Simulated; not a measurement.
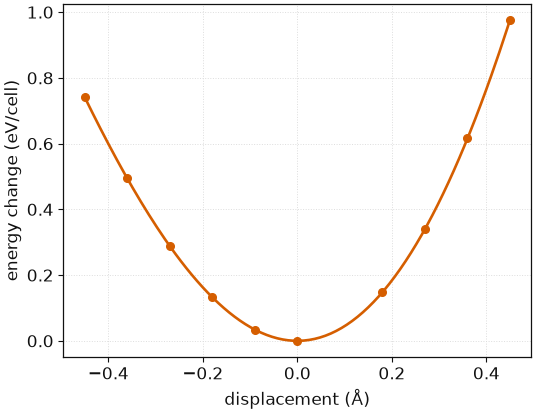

The picture above shows the energy change against displacement for WSe₂, space group P6_3/mmc (No. 194).

Starting cell:
```yaml
crystal:
  lattice:
    - [3.29000, 0.00000, 0.00000]
    - [-1.64500, 2.84922, 0.00000]
    - [0.00000, 0.00000, 12.97000]
  atoms:
    - { symbol: W, position: [0.33333, 0.66667, 0.25000] }
    - { symbol: W, position: [0.66667, 0.33333, 0.75000] }
    - { symbol: Se, position: [0.33333, 0.66667, 0.62100] }
    - { symbol: Se, position: [0.66667, 0.33333, 0.12100] }
    - { symbol: Se, position: [0.33333, 0.66667, 0.87900] }
    - { symbol: Se, position: [0.66667, 0.33333, 0.37900] }
```

How it was computed, with an electronic-structure code: one atom of a crystal moved along a line, all else fixed, by plane-wave density functional theory with PAW datasets, free energies less that of the undisturbed cell; scalar-relativistic. Level: LDA, no spin polarisation.

```
       setting                                         value
   wave cutoff                                        420 eV
        k mesh                                       12×12×2
   occupations                                      Gaussian
smearing width                                       0.05 eV
       k shift                        (0, 0, 0) (mesh steps)
         start                                      as given
    moved atom                                             3
     direction  (0.7071, -0.7071, 0) (Cartesian unit vector)
```

Is the given structure stable along this path?

Answer. Yes: the energy rises on both sides of the starting structure, which is therefore a minimum along this path.

What does the calculation give for the harmonic force constant k (E = k x²/2 near the start)?

Answer. 8.68 eV/Å².

Limits of the calculation: reference crystal is not relaxed.

The computed values:

```tsv
displacement (Å)	energy change (eV/cell)
-0.45	0.7413
-0.36	0.4943
-0.27	0.2884
-0.18	0.1326
-0.09	0.0342
0.00	0.0000
0.18	0.1479
0.27	0.3400
0.36	0.6157
0.45	0.9765
```

Cost: 10 of the runs behind this (LDA single point; inputs of 6 atoms) needed 8.5 to 60 s of wall time each (median 48 s), on 2 threads of Arm Neoverse V1. Launch command: `dft run input.yaml --threads 2 --pin off --max-ram 5120MiB --backend cpu --events-out ev --progress --plain --runs-dir out`. The hosts were shared with other jobs. The program was a development build.
